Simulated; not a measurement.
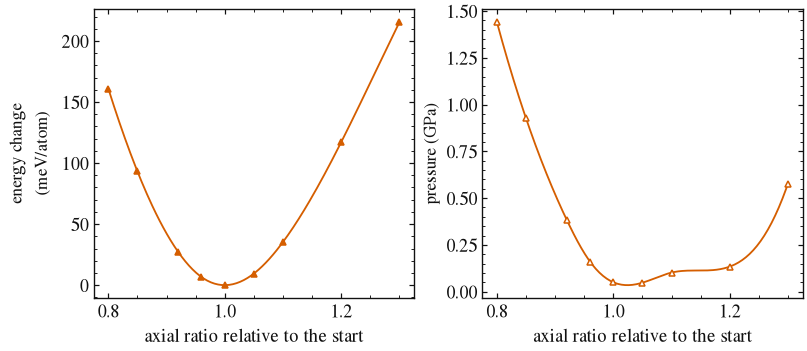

The plot gives the computed energy change and pressure against relative axial ratio for Ti, space group P6_3/mmc (No. 194).

The given structure:
```
CELL_PARAMETERS angstrom
2.93846 0.00000 0.00000
-1.46923 2.54478 0.00000
0.00000 0.00000 4.65063
ATOMIC_POSITIONS crystal
Ti 0.33333 0.66667 0.25000
Ti 0.66667 0.33333 0.75000
```

Method: deformation of a crystal at fixed volume, lengths along the axis scaled against those across it, fractional coordinates fixed, by plane-wave density functional theory with PAW datasets, free energies less that of the undisturbed cell, pressure positive in compression; scalar-relativistic. Level: PBE, no spin polarisation.

- wave cutoff: 420 eV
- k mesh: 24×24×14
- occupations: Gaussian
- smearing width: 0.15 eV
- k shift: (0, 0, 0) (mesh steps)
- start: relaxed
- path: axial
- axis direction: (0, 0, 1) (Cartesian unit vector)

**Where does the curve of the energy change have its lowest point?**

The lowest computed point is at relative axial ratio 1.00 (0 meV/atom).

**Read off the course of the pressure.**

It goes from 1.440 GPa at relative axial ratio 0.80 to 0.578 GPa at 1.30, not monotonically, with a low of 0.048 GPa at 1.05.

Caveats: the atomic fractions, and in a volume scan the shape, are frozen while scaling, which makes layered, chain and framework solids too stiff.

Cost: 9 of the runs behind this (PBE single point; inputs of 2 atoms) needed 12 to 18 s of wall time each (median 13 s), on one thread of Arm Neoverse V1. Launch command: `dft run input.yaml --threads 1 --pin off --max-ram 2560MiB --backend cpu --events-out ev --progress --plain --runs-dir out`. The hosts were shared, so the times are rough. The program was a development build.
